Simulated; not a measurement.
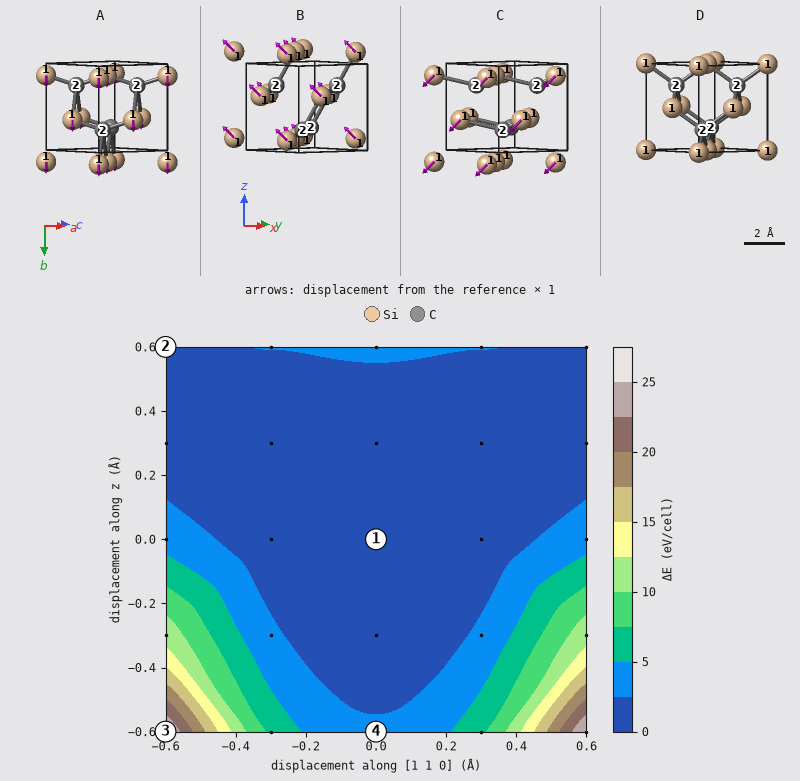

Energy scan for crystalline SiC (F-43m), in which Si1 (one in each cell of 2 atoms) is moved over the plane of the Cartesian directions [1 1 0] and z, all else fixed. The map is interpolated between the computed points (dots). The frames are shuffled; each belongs to one numbered point. The picture is a ball-and-stick view of the conventional cell (4 times the calculation's cell), seen nearly along the normal of the scanned plane. Purple arrows: displacements from the reference. Lengths and directions refer to the drawn axes.

These are results of an electronic-structure code, DFT r2SCAN, scalar-relativistic, plane waves, PAW, not measurements. (plane-wave cutoff 500 eV; k-point mesh 12 × 12 × 12; occupations gaussian; smearing width 0.05 eV; no spin polarisation). Energies (free energies at the smearing named) are counted from the cell as listed in its source, which wasn't relaxed.

### Which frame belongs to which numbered point?

Point 1 is frame D, at (0.00, 0.00) and 0.00 eV/cell; 2 is frame B, at (−0.60, 0.60) and 2.02 eV/cell; 3 is frame C, at (−0.60, −0.60) and 25.03 eV/cell; 4 is frame A, at (0.00, −0.60) and 2.84 eV/cell. In pairs of (displacement along [1 1 0] (Å); displacement along z (Å)): the lowest computed point lies at (0.00, 0.00) (0.00 eV/cell), the highest at (−0.60, −0.60), (0.60, −0.60) (25.03 eV/cell). The band gap on the mesh, 1.71 eV in the reference, closes at 7 of the 13 computed points.

Time and hardware: 13 of the runs behind this (r2SCAN single point; inputs of 2 atoms) took 1.6 to 23 s of wall time each (median 17 s), on one thread of Arm Neoverse V1 or Intel Xeon 6975P-C (Granite Rapids). Launch command: `dft run input.yaml --threads 1 --pin off --max-ram 2560MiB --backend cpu --events-out ev --progress --plain --runs-dir out`. The hosts were shared with other jobs. The program was a development build.
